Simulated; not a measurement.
## Geometry relaxation, with input and output: C

- system: C (slab, 8 atoms in the cell)
- method: DFT PBE+D3(BJ), scalar-relativistic, plane waves, PAW, no spin polarisation

The structure derives from an entry of the Crystallography Open Database. The input holds or restrains some coordinates. It belongs to a series of runs on one base structure; here: clean slab, lower half held.

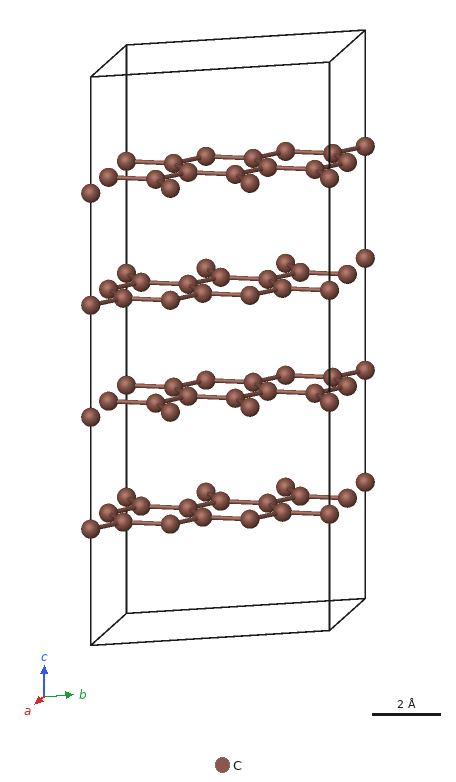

**Figure 1.** The structure as given in the input (ball-and-stick view of the 2 × 3 repeat of the cell, with the vacuum cut short, seen slightly off an axis). An atom can appear more than once, as a periodic image. Near neighbours in the periodic cell (some may lie outside the picture): C has 3 C at 1.42 Å.

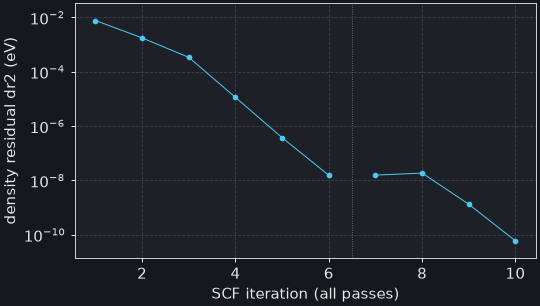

**Figure 2.** Convergence of the self-consistent field: density residual dr2 against the SCF iteration. The dotted lines part the SCF passes of the relaxation: geometry steps, rejected trials and re-solves on a re-selected basis. The passes take 6 and 4 iterations.

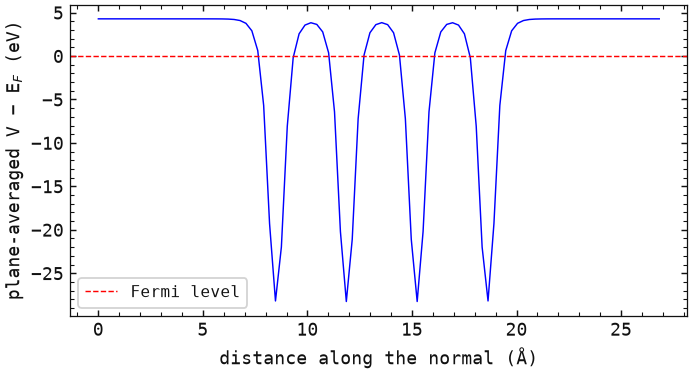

**Figure 3.** Plane average of the electrostatic potential energy of an electron across the cell, from the Fermi level. The vacuum level lies 4.28 eV above the Fermi level.

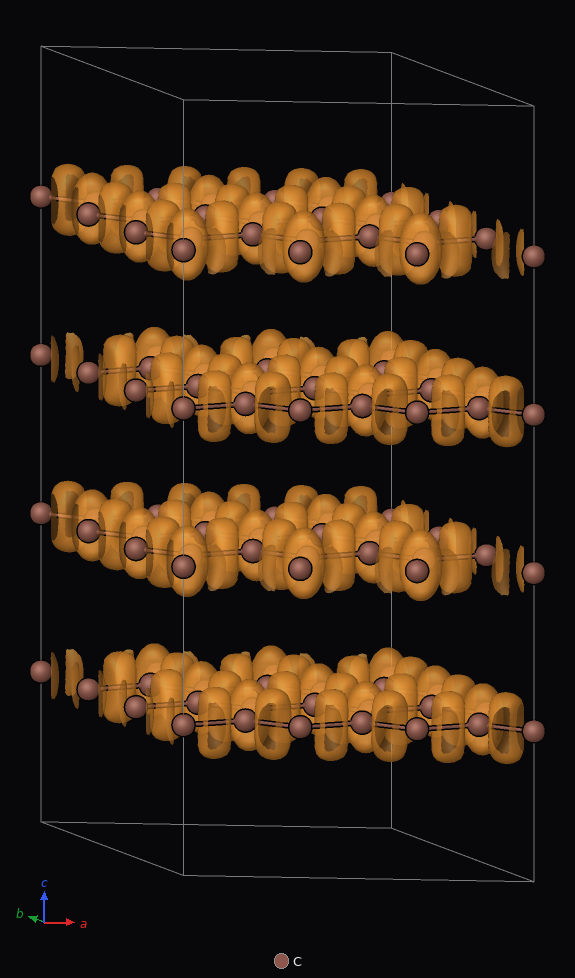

**Figure 4.** Isosurface of the electron localisation function at 0.75 (orange), seen slightly off an axis. Only the valence region is drawn (cores and ρ < 0.01 e/Å³ removed). Sticks mark near contacts. The ELF exceeds this value in twelve regions between bonded C–C atoms (shared pairs), counted in one cell of 8 atoms.  Values along some short contacts: C–C (1.42 Å): the ELF peaks at about 0.95 between the atoms (a covalent bond). The plotted fields are those of the smooth pseudo-waves, so they aren't physical inside the PAW spheres.

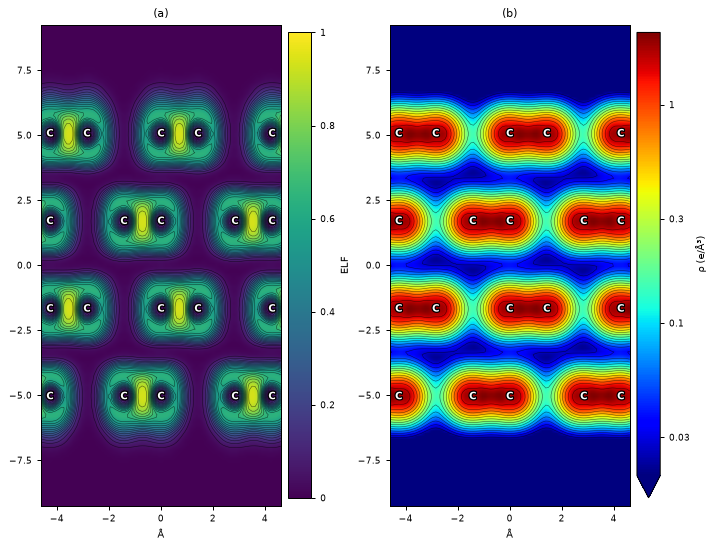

**Figure 5.** (a) ELF; (b) valence electron density on the (110) plane of the calculation cell, a cut from vacuum to vacuum. Atoms in the plane: C. C–C (1.42 Å): the density is about 2 e/Å³ at the midpoint; the ELF peaks at about 0.95 between the atoms, which marks localised, shared-pair bonding. The density dies away to nearly zero in the vacuum.

The input that produced these results follows, with the program's output.

### Input file
```yaml
crystal:
  lattice:
    - [2.4649796696, 0.0, 0.0]
    - [-1.2324898348, 2.1347350137, 0.0]
    - [0.0, 0.0, 27.1076501055]
  atoms:
    - { symbol: C, position: [0.0, 0.0, 0.3135646285] }
    - { symbol: C, position: [0.6666666667, 0.3333333333, 0.3135646198] }
    - { symbol: C, position: [0.0, 0.0, 0.4378548791] }
    - { symbol: C, position: [0.3333333333, 0.6666666667, 0.4378548704] }
    - { symbol: C, position: [0.0, 0.0, 0.5621451296] }
    - { symbol: C, position: [0.6666666667, 0.3333333333, 0.5621451209] }
    - { symbol: C, position: [0.0, 0.0, 0.6864353802] }
    - { symbol: C, position: [0.3333333333, 0.6666666667, 0.6864353715] }
basis:
  ecutwfc: 420
kpoints:
  mp_grid: { grid: [12, 12, 1] }
hamiltonian:
  xc: pbe
  dispersion: d3bj
scf:
  occupations: { method: gaussian, width: 0.1 }
output:
  forces: true
  eigenvalues: true
  write_density: true
  write_potential: true
  elf: true
  volumetric_format: npy
relax:
  adjacent_minimum: "off"
  f_tol: 0.03
  max_steps: 70
  constraints: [{ sites: [0, 1, 2, 3] }]
efield:
  axis: 3
  dipole_correction: true
  ramp_width: 0.04
```

Launched with:
```bash
dft run input.yaml --threads 2 --pin off --max-ram 5120MiB --backend cpu --events-out ev --progress --plain --runs-dir out
```

### The program's output
```
Engine: dft, x86_64-unknown-linux-gnu
Pseudopotentials: kind: paw
Pseudopotential: C, paw, valence charge 4, recommended cutoff 420 eV (normal), C.paw
Functional definition: PBE
  parameter kappa = 0.804
  parameter beta = 0.06672455060314922
  exchange = pbe_x(kappa = kappa, mu = beta*pi^2/3)
  correlation = pbe_c(beta = beta)
Crystal: 8 atoms, lattice volume = 142.643 Å³
Basis set: ecut = 420 eV, 2689 PW (Γ), exchange–correlation on 36×36×384 points (8 copies of the dense FFT grid, shifted against one another)
Bands: 24, of which v1, the nominal top of the filled ones, is band 16 counted from 1 (15 counted from 0)
Symmetry: 6 space group operations
k-points: 19 of 144 (time reversal used)
Non-local potential: C, projectors of the file, l = 0: 2, l = 1: 2, l = 2: 1
PAW form: soft (Blöchl's): semilocal exchange-correlation on the pseudo side does not see the compensation charge
PAW one-centre angular grid: C, 110 points (default); XC on 64 Gauss nodes
Initial density: superposition of atomic densities (neutral atoms: chi_scale 0, normalization atom), corrected by the library's trained network
Initial wavefunctions: pseudopotential atomic-orbital guess
Functional: x = pbe(κ = 0.804, μ = 0.2195149727645171), c = pbe(β = 0.06672455060314922)
SCF iter   1: F=—  HF=-2008.545693 eV  |F-HF|=—  |Δ(HF+E_count)|=         —  Δρ=2.16e-3  dr2=7.66e-3  ethr=1.77e-3  p=-0.000 e·Å  D=-4.29e-9 V/Å  ΔV_dip=0.00 eV  dr2_dipole=2.29e-7  V_vac-E_F(+/−)=4.53/4.53 eV  ⟨swp⟩=7.9  Hψ=2546  notcnv=0
efield: sawtooth ramp at fractional position 0.9800 (placed from the atoms, in the widest stretch of the axis that holds none; the zero of the levels goes with the place), width 0.0400; the density the first Hamiltonian is built on has a dipole p = -0.000 e·Å; the dipole correction subtracts the counter field D = -4.29e-9 V/Å, which shifts the + side's vacuum level by +0.00 eV against the − side's; the planar-averaged density in the ramp window peaks in size at 1.6e-5 e/Å³
preconditioner: auto → LDOS  [metal: Δε(μ)=0.038 eV  Ē_g=15.228 eV  σ=0.100 eV  W_gap=0.21  n_scr=18 (ndim 8)  ℏωp=17.6 eV  f_vac=0.498  D(μ)=0.61/eV (n_scr^D=6)  β→1.0]
SCF iter   2: F=—  HF=-2008.547306 eV  |F-HF|=—  |Δ(HF+E_count)|=   1.61e-3  Δρ=6.62e-4  dr2=1.75e-3  ethr=2.39e-5  p=0.000 e·Å  D=4.02e-6 V/Å  ΔV_dip=-0.00 eV  dr2_dipole=2.14e-7  V_vac-E_F(+/−)=4.21/4.21 eV  ⟨swp⟩=2.6  Hψ=981  notcnv=0  defer=39
SCF iter   3: F=—  HF=-2008.546959 eV  |F-HF|=—  |Δ(HF+E_count)|=   3.47e-4  Δρ=2.67e-4  dr2=3.36e-4  ethr=5.46e-6  p=-0.000 e·Å  D=-1.57e-5 V/Å  ΔV_dip=0.00 eV  dr2_dipole=6.07e-8  V_vac-E_F(+/−)=4.30/4.30 eV  ⟨swp⟩=2.1  Hψ=704  notcnv=0  defer=39
iter 4 did not close the SCF: its close was put off for the readings that it lacked (scf_convergence_deferred on its scf_iter line)
SCF iter   4: F=-2008.546905 eV  HF=-2008.546908 eV  |F-HF|=2.42e-6  |Δ(HF+E_count)|=   5.16e-5  Δρ=6.07e-5  dr2=1.13e-5  ethr=1.05e-6  p=-0.000 e·Å  D=-1.71e-6 V/Å  ΔV_dip=0.00 eV  dr2_dipole=3.43e-10  V_vac-E_F(+/−)=4.28/4.28 eV  ⟨swp⟩=2.0  Hψ=540  notcnv=0  defer=39
iter 5 did not close the SCF: its close was put off for the readings that it lacked (scf_convergence_deferred on its scf_iter line)
SCF iter   5: F=-2008.546912 eV  HF=-2008.546912 eV  |F-HF|=9.90e-8  |Δ(HF+E_count)|=   3.82e-6  Δρ=1.17e-5  dr2=3.70e-7  ethr=3.52e-8  p=-0.000 e·Å  D=-1.39e-6 V/Å  ΔV_dip=0.00 eV  dr2_dipole=5.75e-10  V_vac-E_F(+/−)=4.28/4.28 eV  ⟨swp⟩=2.1  Hψ=639  notcnv=0  defer=39
SCF iter   6: F=-2008.546912 eV  HF=-2008.546912 eV  |F-HF|=1.37e-7  |Δ(HF+E_count)|=   1.79e-7  Δρ=3.76e-6  dr2=1.53e-8  ethr=1.16e-9  p=0.000 e·Å  D=9.28e-7 V/Å  ΔV_dip=-0.00 eV  dr2_dipole=3.06e-10  V_vac-E_F(+/−)=4.28/4.28 eV  ⟨swp⟩=16.7  Hψ=4052  notcnv=0
SCF 1 converged in 6 iterations: F = -2008.546912 eV  dr2 = 1.53e-8
  greatest PAW one-centre occupation: 0.673 electrons in one spin orbital (limit 2), on the C atom at site 4 (counted from 0), in its partial waves of l = 0
relax step   1: F+E_penalty+E_count = -2008.54691188 eV  Δ(F+E_penalty+E_count) = +0.000e0 eV  max|allowed force component| = 1.202e-2 eV/Å  Δτ_max = 0.0000 Å  (6 SCF iters, dr2 threshold 2.25e-5 eV, accepted)
Initial density: handed on by an earlier stage of this run
Initial wavefunctions: those handed on with the density
iter 1 solved again at ethr=4.85e-11 eV; its pass at ethr=3.10e-3 eV (dr2=1.55e-8 eV) is discarded
SCF iter   1: F=—  HF=-2008.546876 eV  |F-HF|=—  |Δ(HF+E_count)|=         —  Δρ=3.89e-6  dr2=1.55e-8  ethr=4.85e-11  p=0.000 e·Å  D=9.28e-7 V/Å  ΔV_dip=-0.00 eV  dr2_dipole=3.06e-10  V_vac-E_F(+/−)=4.28/4.28 eV  ⟨swp⟩=1.0  Hψ=1368  notcnv=0
efield: sawtooth ramp at fractional position 0.9800 (handed on by an earlier solve), width 0.0400; the density the first Hamiltonian is built on has a dipole p = 0.000 e·Å; the dipole correction subtracts the counter field D = 9.28e-7 V/Å, which shifts the + side's vacuum level by -0.00 eV against the − side's; the planar-averaged density in the ramp window peaks in size at 1.1e-7 e/Å³
preconditioner: auto → LDOS  [metal: Δε(μ)=0.017 eV  Ē_g=15.196 eV  σ=0.100 eV  W_gap=0.10  n_scr=18 (ndim 8)  ℏωp=17.6 eV  f_vac=0.498  D(μ)=0.63/eV (n_scr^D=6)  β→1.0]
iter 2 did not close the SCF: its close was put off until two iterations running show no level that it waits for move by more than its bar (scf_convergence_deferred on its scf_iter line)
SCF iter   2: F=-2008.546912 eV  HF=-2008.546912 eV  |F-HF|=8.66e-9  |Δ(HF+E_count)|=   3.58e-5  Δρ=3.70e-6  dr2=1.84e-8  ethr=4.85e-11  p=-0.000 e·Å  D=-1.37e-6 V/Å  ΔV_dip=0.00 eV  dr2_dipole=5.56e-10  V_vac-E_F(+/−)=4.28/4.28 eV  ⟨swp⟩=13.2  Hψ=3356  notcnv=0
iter 3 did not close the SCF: its close was put off until two iterations running show no level that it waits for move by more than its bar (scf_convergence_deferred on its scf_iter line)
SCF iter   3: F=-2008.546912 eV  HF=-2008.546912 eV  |F-HF|=2.36e-10  |Δ(HF+E_count)|=  5.57e-10  Δρ=1.00e-6  dr2=1.31e-9  ethr=4.85e-11  p=0.000 e·Å  D=5.28e-7 V/Å  ΔV_dip=-0.00 eV  dr2_dipole=6.79e-11  V_vac-E_F(+/−)=4.28/4.28 eV  ⟨swp⟩=7.6  Hψ=2907  notcnv=0
SCF iter   4: F=-2008.546912 eV  HF=-2008.546912 eV  |F-HF|=1.01e-10  |Δ(HF+E_count)|=  8.39e-10  Δρ=1.76e-7  dr2=5.86e-11  ethr=4.09e-12  p=-0.000 e·Å  D=-1.40e-7 V/Å  ΔV_dip=0.00 eV  dr2_dipole=3.51e-12  V_vac-E_F(+/−)=4.28/4.28 eV  ⟨swp⟩=6.3  Hψ=2602  notcnv=0
SCF 2 converged in 4 iterations: F = -2008.546912 eV  dr2 = 5.86e-11
relax step   2: F+E_penalty+E_count = -2008.54691189 eV  Δ(F+E_penalty+E_count) = -6.919e-9 eV  max|allowed force component| = 1.205e-2 eV/Å  Δτ_max = 0.0000 Å  (4 SCF iters, accepted)
WARN: The output density's exchange-correlation potential varies sharply where the density is thin. Do not read a vacuum level from v_tot or v_xc, or from such a field of the output density. On a cell that repeats whose density bears no net charge and no dipole along the vacuum's axis use v_es (v_loc + v_h of the components); under efield.dipole_correction with no amplitude use v_es + v_field, which holds any external_charges[].barrier, or the levels of the report's work_function block, which leave it out; under a non-zero efield.amplitude the vacuum is tilted and has no level; on a cell that repeats and bears such a dipole with no correction it is tilted too, and efield.dipole_correction with no amplitude gives each side of its ramp a level where efield: is served; in a cell that repeats whose density bears a net charge (total_charge, or a fill off its count) it is curved and has none; of a slab under crystal.periodic whose density bears no net charge use v_es, which has a level on each side, short of where the two are joined; of another it falls or rises all the way out and has none; of a slab beside external_charges read slab_vacuum_level instead, which it has where they leave it neutral. The grid or the basis barely resolves most such structure, and the values can differ between equally converged runs; as a rule a tighter scf.convergence.dr2_threshold does not remove it. Where the density itself ripples (under the LDA too) a higher basis.ecutwfc lessens it. The files hold the spikes' plane waves up to the density's cutoff. Files: v_tot_of_output_density and the like, and their columns of v_z.tsv (output.write_potential); v_xc_of_output_density and the like, and their columns of v_comp_z.tsv (output.write_potential_components). Measured: with its Gaussian average of σ = 0.25 Å subtracted twice, the exchange-correlation potential is over 0.1 eV at 44 of the grid points where the equally averaged density (valence and model cores) is under 1e-3 e/Å³, and 0.239 eV at the most among them, at an averaged density of 5.9e-8 e/Å³. The input density's (outcome.potential() and, of a run that writes arrays, v_tot and v_xc) is over 0.1 eV, so measured, at 12 points of its own thin density, 0.124 eV at the most. See output.write_potential in the manual, Limitations
SCF converged after 4 iterations
Free energy (F): -2008.546912 eV
Harris-Foulkes:  -2008.546912 eV  (|F-HF|=1.01e-10)
Internal energy: -2008.543774 eV  (E = F + TS)
E sigma→0 (E₀):  -2008.545343 eV
Entropy (-TS):   -0.003138 eV (-0.392 meV/atom)
Fermi energy:    1.299238 eV
Dipole field:    D = 0.000003 V/Å  (p = 0.000002 e·Å, saw-weighted, corrected)
Work function:   Φ+ = 4.2785 eV   Φ− = 4.2785 eV
Levels:          The Fermi level and band energies are counted from a zero that moves with the ramp; work functions are not
--- Per-component energies (eV) ---
  E_band       = -250.583928
  E_kinetic    = 727.380593
  E_local      = -22406.004592  (includes V_loc(G=0)·N_el)
  E_nonlocal   = 218.427820
  E_hartree    = 10869.779445
  E_xc         = -384.053562
  E_vxc        = -475.510490  (∫ρ·V_xc dr)
  E_paw        = -794.758261  (= ΣΔE_a)
  E_vpaw       = -54.435801  (= ΣTr[D̂ρ^β])
  E_aug_tail   = 0.000060  (compensation charges beyond the density's cutoff)
  E_efield     = 0.000000  (sawtooth field / dipole correction)
  E_vefield    = 0.000000  (∫n·V_field dr)
  E_ewald      = 9761.781909
  E_disp       = -1.097187  (pairwise vdW)
  E_smearing   = -0.003138  (= −TS)
  E_closure    = 0.000000  (closes the sum)
  Σ components = -2008.546912   (vs F -2008.546912, Δ=0.00e0)
--- Forces (eV/Å), atoms counted from 1 ---
  atom   1  C      0.00000000     0.00000000     0.01150639
  atom   2  C      0.00000000    -0.00000000    -0.01204596
  atom   3  C      0.00000000    -0.00000000    -0.00553839
  atom   4  C      0.00000000     0.00000000     0.00359193
  atom   5  C      0.00000000     0.00000000     0.00553062
  atom   6  C     -0.00000000    -0.00000000    -0.00358397
  atom   7  C      0.00000000    -0.00000000    -0.01151520
  atom   8  C      0.00000000     0.00000000     0.01205297
  max |Σ_I F_I| component: 1.60e-6 eV/Å
--- Band table (eV; the first three rows and the last of 19) ---
  k-point 0: bands = ["-18.3247", "-18.2587", "-18.1686", "-18.0893", "-7.0429", "-6.6111", "-6.0251", "-5.4950", "-1.7281", "-1.7281", "-1.7275", "-1.7275", "-1.7140", "-1.7140", "-1.7060", "-1.7060", "4.8291", "4.9309", "5.7999", "6.4669", "6.7029", "8.1896", "8.1900", "9.6420"]
  k-point 1: bands = ["-18.1595", "-18.0942", "-18.0050", "-17.9265", "-6.8425", "-6.4132", "-5.8310", "-5.3049", "-2.3839", "-2.3814", "-2.3664", "-2.3531", "-2.0696", "-2.0678", "-2.0537", "-2.0421", "5.0499", "5.1528", "6.0225", "6.6729", "6.9239", "8.3847", "8.4055", "9.6903"]
  k-point 2: bands = ["-17.6656", "-17.6025", "-17.5160", "-17.4397", "-6.2457", "-5.8245", "-5.2541", "-4.7403", "-4.0349", "-4.0255", "-4.0040", "-3.9823", "-2.8678", "-2.8639", "-2.8479", "-2.8327", "5.7117", "5.8175", "6.6889", "7.2907", "7.5852", "8.9502", "9.0408", "9.5968"]
  k-point 18: bands = ["-11.3576", "-11.3177", "-11.2897", "-11.2897", "-11.2762", "-11.2762", "-11.2605", "-11.2090", "-9.2582", "-9.2582", "-9.2444", "-9.2444", "0.7932", "1.1008", "1.2906", "1.2906", "1.3078", "1.3078", "1.5054", "1.8555", "11.6579", "11.6579", "12.1192", "12.1192"]
--- Relaxed structure (2 steps of the walk, 2 accepted, 0 SCFs on fresh bases) ---
  F+E_penalty+E_count = -2008.54691189 eV   max|allowed force component| = 1.205e-2 eV/Å
  atoms:
    - { symbol: C, position: [0.0, 0.0, 0.3135646285] }
    - { symbol: C, position: [0.6666666666666667, 0.3333333333333333, 0.31356461979999994] }
    - { symbol: C, position: [0.0, 0.0, 0.4378548790999999] }
    - { symbol: C, position: [0.3333333333333333, 0.6666666666666667, 0.43785487039999993] }
    - { symbol: C, position: [0.0, 0.0, 0.5621451296] }
    - { symbol: C, position: [0.6666666666666667, 0.3333333333333333, 0.5621451209] }
    - { symbol: C, position: [0.0, 0.0, 0.6864353801999998] }
    - { symbol: C, position: [0.3333333333333333, 0.6666666666666667, 0.6864353715] }
```

### Trajectory as extended XYZ (Å, eV, eV/Å), 2 frames, from step=1 to step=2
```
8
Lattice="2.4650 0.0000 0.0000 -1.2325 2.1347 0.0000 0.0000 0.0000 27.1077" Properties=species:S:1:pos:R:3:forces:R:3 step=1 energy=-2008.54691
C     0.0000    0.0000    8.5000    0.0000   0.0000   0.0115
C     1.2325    0.7116    8.5000    0.0000   0.0000  -0.0120
C     0.0000    0.0000   11.8692    0.0000   0.0000  -0.0055
C     0.0000    1.4232   11.8692    0.0000   0.0000   0.0036
C     0.0000    0.0000   15.2384    0.0000   0.0000   0.0055
C     1.2325    0.7116   15.2384    0.0000   0.0000  -0.0036
C     0.0000    0.0000   18.6076    0.0000   0.0000  -0.0115
C     0.0000    1.4232   18.6076    0.0000   0.0000   0.0120
8
Lattice="2.4650 0.0000 0.0000 -1.2325 2.1347 0.0000 0.0000 0.0000 27.1077" Properties=species:S:1:pos:R:3:forces:R:3 step=2 energy=-2008.54691
C     0.0000    0.0000    8.5000    0.0000   0.0000   0.0115
C     1.2325    0.7116    8.5000    0.0000   0.0000  -0.0120
C     0.0000    0.0000   11.8692    0.0000   0.0000  -0.0055
C     0.0000    1.4232   11.8692    0.0000   0.0000   0.0036
C     0.0000    0.0000   15.2384    0.0000   0.0000   0.0055
C     1.2325    0.7116   15.2384    0.0000   0.0000  -0.0036
C     0.0000    0.0000   18.6076    0.0000   0.0000  -0.0115
C     0.0000    1.4232   18.6076    0.0000   0.0000   0.0121
```

### Key numbers

```csv
quantity,value
outcome,converged under the restraints of the input
electrons treated,32
free energy,−2008.5469 eV
"vacuum level above the Fermi level, top face",4.28 eV
"vacuum level above the Fermi level, bottom face",4.28 eV
Fermi energy,1.299 eV
gap on the k-point mesh,0.02 eV
final volume,142.64 Å³
vacuum level above the Fermi level (upper face),4.28 eV
"largest force (length of the vector) at the end, held atoms and coordinates included",0.012 eV/Å
hardware,"2 threads of AMD EPYC (Zen 3), 32 GiB of memory available, shared host"
wall time,5.7 s (CPU time 11 s)
peak memory,0.43 GiB
```

### Remarks

Warnings of the run: the exchange-correlation potential is rough where the density is thin.
